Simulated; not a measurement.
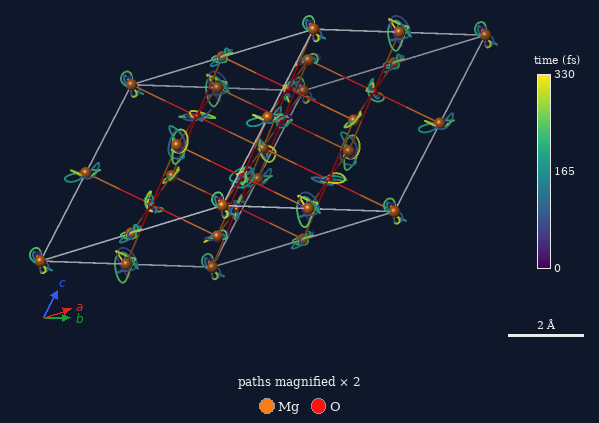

A Born-Oppenheimer molecular dynamics run of a 16-atom cell of MgO (set up in Fm-3m), 330 fs long. Lines trace each atom's path, coloured by time; spheres stand at the starting positions. The excursions are magnified 2 times. Seen from a free direction in the reduced simulation cell.

Computed with DFT PBE, scalar-relativistic, plane waves, PAW. Set-up: plane-wave cutoff 420 eV; k-point mesh 2 × 2 × 2; Fermi-Dirac smearing 0.05 eV; Nosé-Hoover thermostat (NVT); set temperature 1200 K; time step 1.5 fs; thermostat time 50.0 fs.

Describe the motion.

Answer. In the second half of the run the atoms are, in the root-mean-square, this far from where they began (common drift taken out): Mg 0.16 Å, O 0.13 Å. That is small against the typical shortest distance between atoms in the first frame, about 2.0 Å: the atoms vibrate about their sites and the arrangement holds. Over the second half the temperature averages 1225 K (spread ±353 K). The potential energy in the second half lies on average 150 meV per atom above the first frame. The conserved quantity stays between 0 and 1.2 meV per atom of its start. A straight-line fit has a slope that amounts to +0.4 meV per atom over 330 fs (0.3 % of the mean kinetic energy), and the ripple about it is 0.4 % of the kinetic energy's fluctuation. With a drift under 2 % and a ripple under 7 %, the integration is accurate.

The PBE dynamics run behind this (16 atoms in its input) took 9.6 min of wall time on one thread of Arm Neoverse V1. The command was `dft run input.yaml --threads 1 --pin off --max-ram 3072MiB --backend cpu --events-out ev --progress --plain --runs-dir out`. The host was shared, so the time is rough. The program was a development build.
